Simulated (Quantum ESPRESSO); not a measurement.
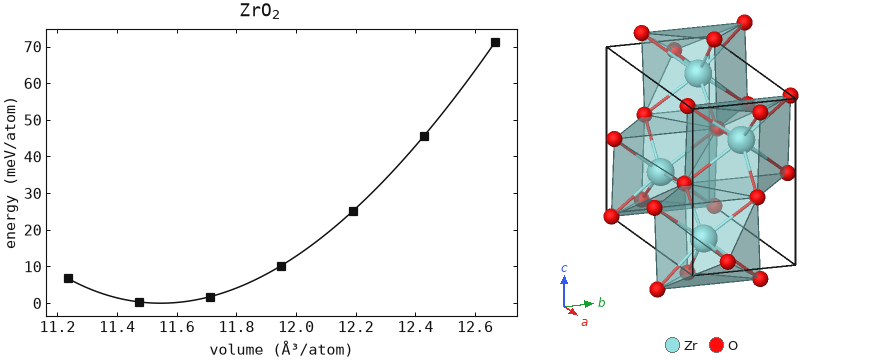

The figure shows the energy against volume for ZrO₂, space group Pnma (No. 62). The conventional cell is drawn beside the plot.

The given structure:
```xyz
12
Lattice="7.6661 0.0000 0.0000 0.0000 3.4478 0.0000 0.0000 0.0000 5.4258" Properties=species:S:1:pos:R:3 pbc="T T T"
Zr    1.2999    2.5858    4.6448
Zr    5.1330    2.5858    3.4940
Zr    2.5331    0.8619    1.9318
Zr    6.3662    0.8619    0.7811
O     6.8230    2.5858    4.8374
O     4.9321    0.8619    4.7153
O     1.0990    0.8619    3.4234
O     2.9899    2.5858    3.3013
O     4.6762    0.8619    2.1245
O     6.5671    2.5858    2.0024
O     2.7340    2.5858    0.7105
O     0.8431    0.8619    0.5884
```

Method: plane-wave DFT, no spin polarisation; energies at scaled volumes of the given cell, shape and fractions fixed, counted from the fit's minimum, third-order Birch-Murnaghan fit (Quantum ESPRESSO 7.5). Level: LDA.

```tsv
setting	value
k mesh	3×7×4
occupations	Fermi–Dirac
smearing width	0.05 eV
potentials	GBRV 1.5 LDA
wave cutoff	612.3 eV
density cutoff	4898 eV
```

From this curve and the settings, what does the calculation give for the pressure at the same points?

The pressure falls from 6.99 GPa at volume 11.23 Å³/atom to −18.93 GPa at 12.67 Å³/atom, and changes sign near 11.54 Å³/atom.

```tsv
volume (Å³/atom)	pressure (GPa)
11.23	6.99
11.47	1.43
11.71	-3.56
11.95	-8.05
12.19	-12.08
12.43	-15.69
12.67	-18.93
```

Limits of the calculation: the atomic fractions, and in a volume scan the shape, are frozen while scaling, which makes layered, chain and framework solids too stiff.

The LDA equation of state behind this (12 atoms in its input) took 10 min on 2 MPI ranks of Arm Neoverse V2. Launch command: `OMP_NUM_THREADS=1 mpirun -n 2 pw.x -nk 2 -in pw.in > pw.out`. The host was shared with other jobs.
